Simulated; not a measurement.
## A point defect in AlIn2N3: an electron-density study

Supercell: a = 8.10 Å, b = 8.10 Å, c = 11.65 Å, α = 103.86°, β = 108.81°, γ = 101.02°.

These are results of DFT PBE, scalar-relativistic, plane waves, PAW, not measurements.

Core electrons are frozen (PAW), so the maps are meaningful between the atoms, not at the nuclei.

### 1. The defect

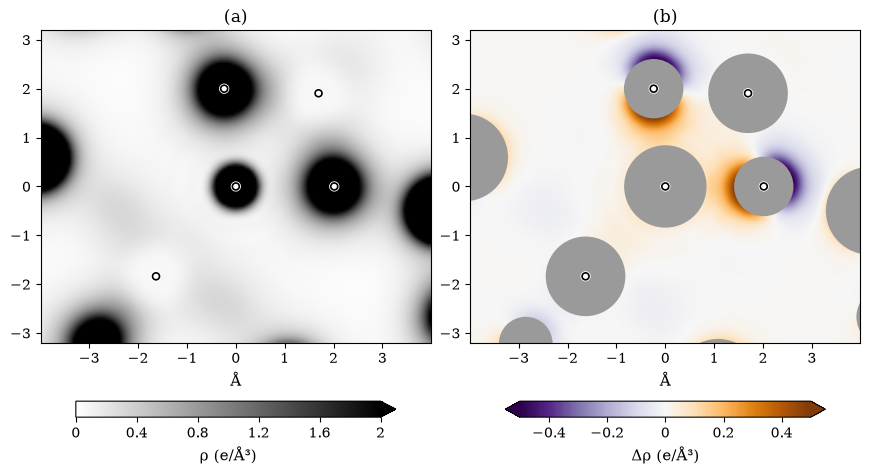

A point defect in AlIn2N3, in a 48-site supercell (relaxed): (a) valence pseudo-density and (b) its difference from the perfect crystal, on a plane through the defect site (centre) and two of its neighbours; periodic copies of the defect may show near the edges. Circles mark nuclei; grey discs cover the cores in (b).

Host space group Cmc2_1; k mesh 2×2×2, Gaussian smearing of 0.05 eV; spin-polarised. The host cell comes from a database of computed structures, not from a measurement. Periodic copies of the defect are only 8.1 Å apart, so its states may overlap. The defect started at one place with small seeded moments; other sites and spin states weren't tried.

> Which defect is it: interstitial Li, an aluminium vacancy or an indium vacancy?

Interstitial Li: the cell holds an extra atom off the host sites. Counted by group (filled d shells left out), the cell holds 1 valence electron more than the perfect one, and no moment. The electron count is odd, yet no moment remains: both spins share partly filled bands (by smearing, or filled at some k-points only), which isn't shown to be the ground state.

### 2. States near the Fermi level

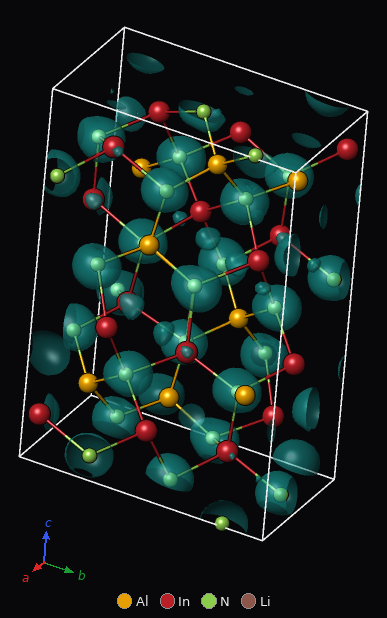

Interstitial Li in AlIn2N3 (48-site supercell, relaxed). Density of the Kohn–Sham states between −0.25 and +0.25 eV from the Fermi level, scaled to one electron: teal surface at 0.003 1/Å³, in the supercell (defect at the centre) seen slightly off an axis.

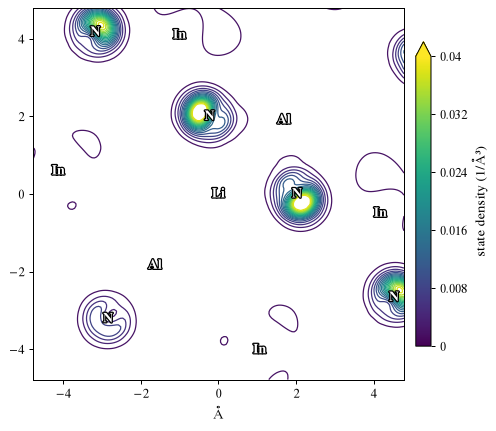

Also shown: a map on a plane through the defect site (centre) and two of its neighbours; periodic copies of the defect may show near the edges.

> Describe this state.

The summed density of these states is spread over much of the cell: about 10 % lies on the four atoms within 2.1 Å of the site, out of 49. Shares are sums over atomic cells sized by the Bader volumes. Projected on a minimal set of atomic orbitals, a measure other than the cells, its character is N 2p (35 %), N 2s (25 %) and In 5s (20 %). The window holds 2.0 one-electron states a cell. The perfect supercell's gap on this k mesh is 0.9 eV (semilocal functionals narrow gaps, and a coarse mesh can miss the band edges). The defect cell has no gap at its Fermi level, and these states belong to a host band.

### 3. Changing the charge

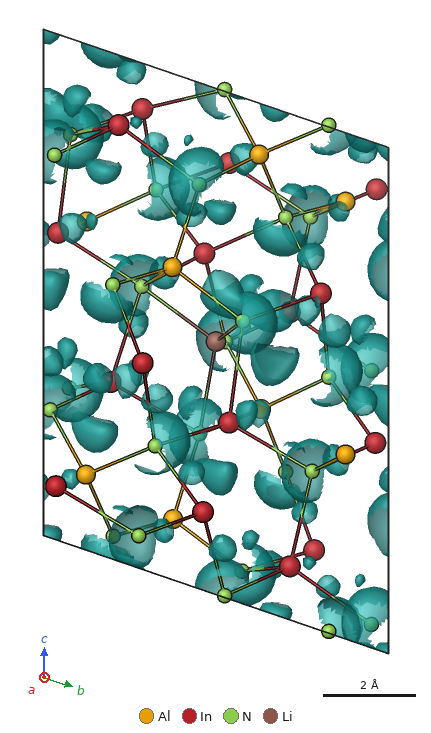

Interstitial Li in AlIn2N3 (48-site supercell, charge +1 at the neutral defect's positions). Change of density from the neutral defect, for each electron removed, positive where density is lost: teal surfaces at +0.003, none at −0.003 1/Å³, in the supercell (defect at the centre) seen along the a axis (the regions close to the nuclei are left out). Cores are masked to 0.8 Å (Al), 0.9 Å (In), 0.6 Å (N) and 0.8 Å (Li).

Host space group Cmc2_1; k mesh 2×2×2, Gaussian smearing of 0.05 eV; spin-polarised; the charge is compensated by a uniform background, with no correction for the cell's size. The Li atom has relaxed 0.7 Å away from where it was put; distances are from its end position. The host cell comes from a database of computed structures, not from a measurement. Periodic copies of the defect are only 8.1 Å apart, so its states may overlap. The defect started at one place with small seeded moments; other sites and spin states weren't tried.

> Does the defect hold the charge?

The map is the change of the whole density, so it holds the host's screening as well as the carrier: under 10 % of it stands above the even share that like atoms far from the site hold, and under 10 % lies on the four atoms within 2.1 Å of the site, out of 49.
Shares are sums over atomic cells sized by the Bader volumes.
Neither charge state keeps a moment in this calculation; in the one with an odd electron count both spins share partly filled bands, which isn't shown to be the ground state.
The neutral cell has no gap at its Fermi level: its highest electrons sit in a partly filled band, so moments needn't be whole; PBE's narrow gaps, its spreading of carriers and the small cell can add to this.

Run times: 2.6 min (neutral defect), 8.1 s (perfect supercell), 76 s (state densities) and 2.5 min (charged defect), on 4 threads of Intel(R) Xeon(R) 6975P-C (Granite Rapids) (shared host).
